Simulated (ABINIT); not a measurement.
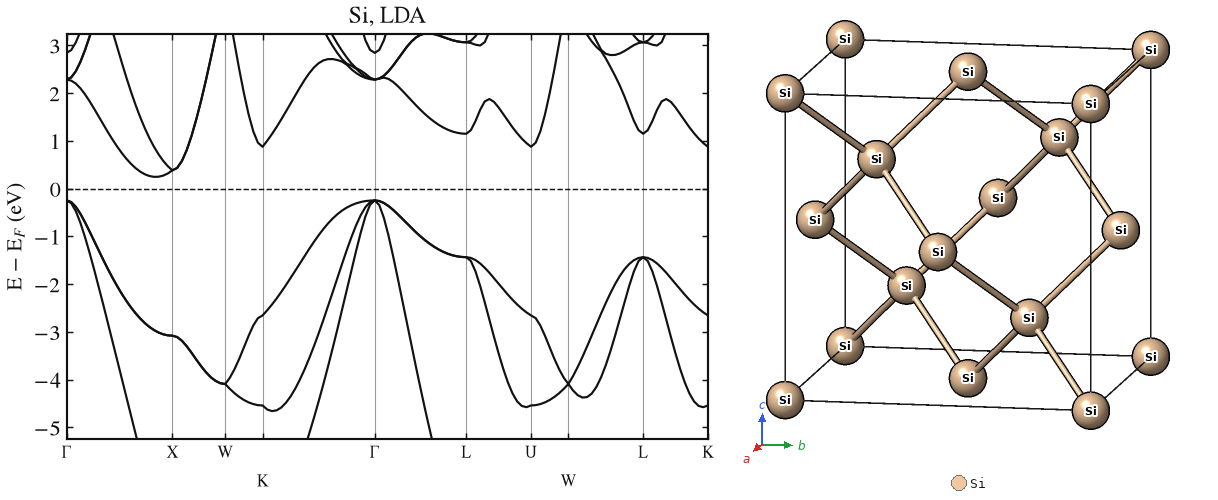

Describe the figure.

Band structure of diamond-type Si, space group Fd-3m (No. 227), 2 atoms in the primitive cell (cubic a = 5.444 Å), beside the structure. Computed with ABINIT: LDA, PseudoDojo NC SR LDA v0.4.1 standard, no spin polarisation, no spin-orbit coupling, 8×8×8 k mesh, 435 eV cutoff. Energies are counted from the Fermi level. The path runs straight from each named point to the next.

A semiconductor. The gap along this path is 0.49 eV and indirect, from the valence-band top at Γ to the conduction-band bottom between Γ and X; the smallest direct gap is 2.53 eV, at Γ. Three bands meet at the valence-band top at Γ: it is triply degenerate (spin aside). The direct gaps are 3.53 eV at U, 2.53 eV at Γ and 3.46 eV at X.

LDA, GGA and most meta-GGA functionals understate gaps.

Run time: the LDA-PZ band structure behind this (2 atoms in its input) needed 22 s (wall time) on one thread of Arm Neoverse V2. Command: `abinit run.abi > log 2>&1`. The host was shared with other jobs, which can slow a run.
